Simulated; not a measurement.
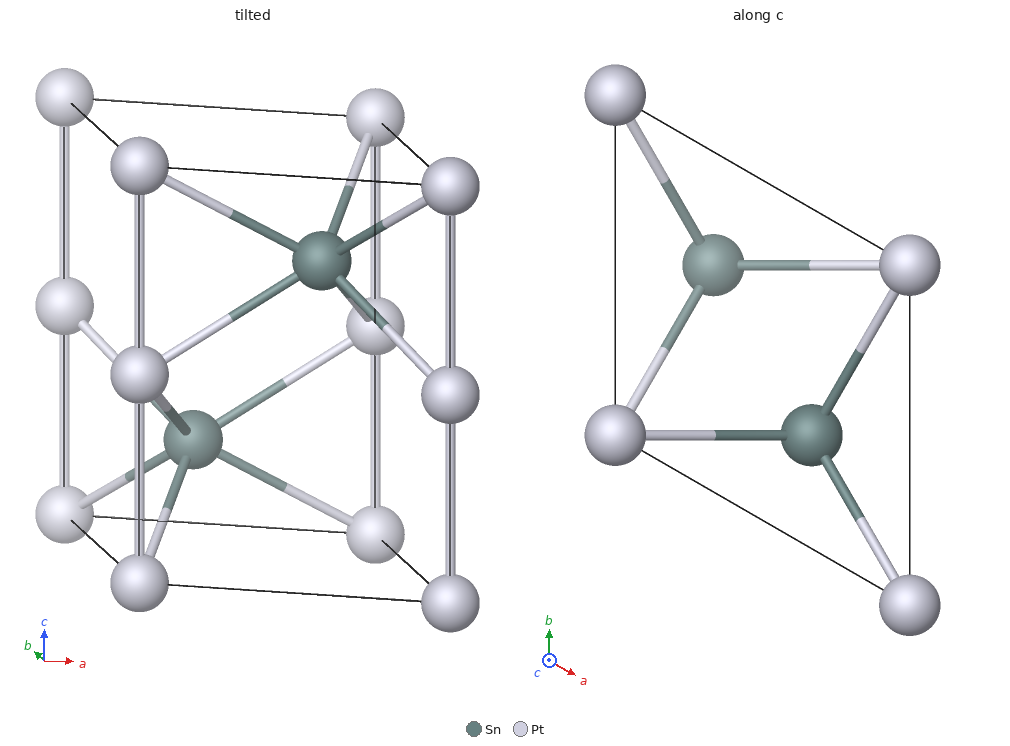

Crystal structure, ball-and-stick style, seen slightly off an axis and along the c axis. The frame is the conventional unit cell; atoms at its boundary are shown with their periodic copies. Cell: a = 4.18 Å, b = 4.18 Å, c = 5.51 Å, α = 90.00°, β = 90.00°, γ = 120.00°.

Starting structure: a structure as deposited in the Crystallography Open Database. Earlier steps of the study may have refined or changed the cell and positions. The program was used for an electronic-structure calculation on it.

Caption:

Answer. The compound is SnPt. Space group P6_3/mmc (No. 194), lattice primitive hexagonal. Its structure type: nickel arsenide (NiAs) type. Counting shared atoms by their share gives 2 Sn, 2 Pt, or 4 atoms. Sn bonds to six Pt at about 2.8 Å. Pt is coordinated by six Sn and two Pt in a distorted cubic arrangement (about 2.8 Å to Sn, 2.8 Å to Pt). The bonds build a three-dimensional framework.

Computational set-up: DFT LDA, scalar-relativistic, plane waves, PAW, wavefunction cutoff 420 eV, k-grid 12×12×8, Gaussian smearing of 0.1 eV, no spin polarisation.

Metal or not?

Answer. No gap: in this calculation bands cross the Fermi level.

What net charge does each kind of atom have (Bader)?

Answer. Sn +0.83 e; Pt -0.83 e.

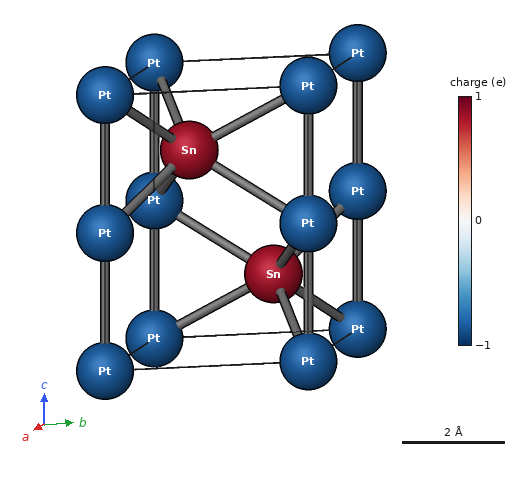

The atoms coloured by those charges. The run's cell of 4 atoms is drawn.

Are forces and stress small enough to call this relaxed?

Answer. No. All forces vanish to within 0.01 eV/Å. The pressure is -8.5 GPa, so the cell would contract.

Timing: the LDA single point behind this (4 atoms in its input) took 91 s of wall time on one thread (processor not recorded). The program was a development build.
